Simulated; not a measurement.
La2O3

Space group P-3m1. The cell comes from a database of computed structures, not from a measurement.

```
La O
1.0
     3.93078    0.00000    0.00000
    -1.96539    3.40415    0.00000
     0.00000    0.00000    6.11195
La O
2 3
Direct
  0.66667 0.33333 0.75376
  0.33333 0.66667 0.24624
  0.66667 0.33333 0.35411
  0.33333 0.66667 0.64589
  0.00000 0.00000 0.00000
```

Level of theory: DFT PBE, scalar-relativistic, plane waves, PAW.

Q: How does the converged density differ from a superposition of free atoms?

A: La–O (2.36 Å): Δρ is +0.03 e/Å³ at the midpoint (close to a masked core, so read it with care).
Over the whole cell, outside the masked cores, the largest gain lies at the edge of the masked core of O, and the largest loss, 0.05 e/Å³, lies 1.6 Å from a lanthanum nucleus and 2.0 Å from an oxygen one.
In all about 0.31 e an atom is rearranged against the free atoms.
Bader charges: La +2.01 and O −1.39 to −1.32 e.

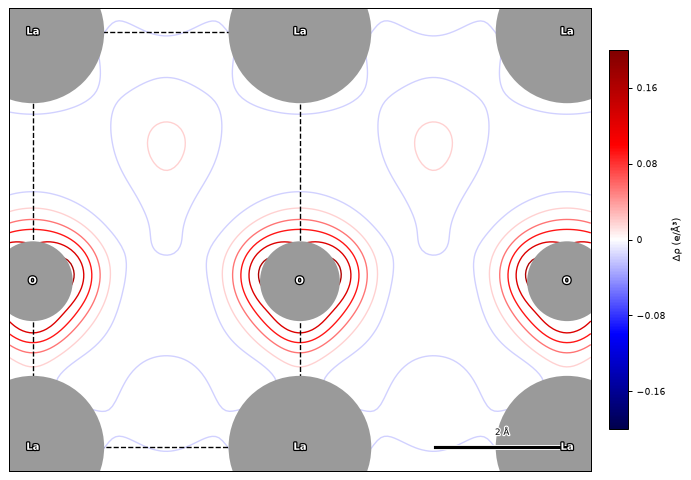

Computed deformation density: a map on the (100) plane of the conventional cell, with grey discs over the atomic cores.

Cores are masked to 1.0 Å (La) and 0.6 Å (O).

The plotted fields are those of the smooth pseudo-waves, so they aren't physical inside the PAW spheres.

Run time: 38 s on 2 threads of Intel(R) Xeon(R) Processor @ 2.50GHz (Skylake/Cascade Lake) (shared host), peak memory 0.43 GiB.
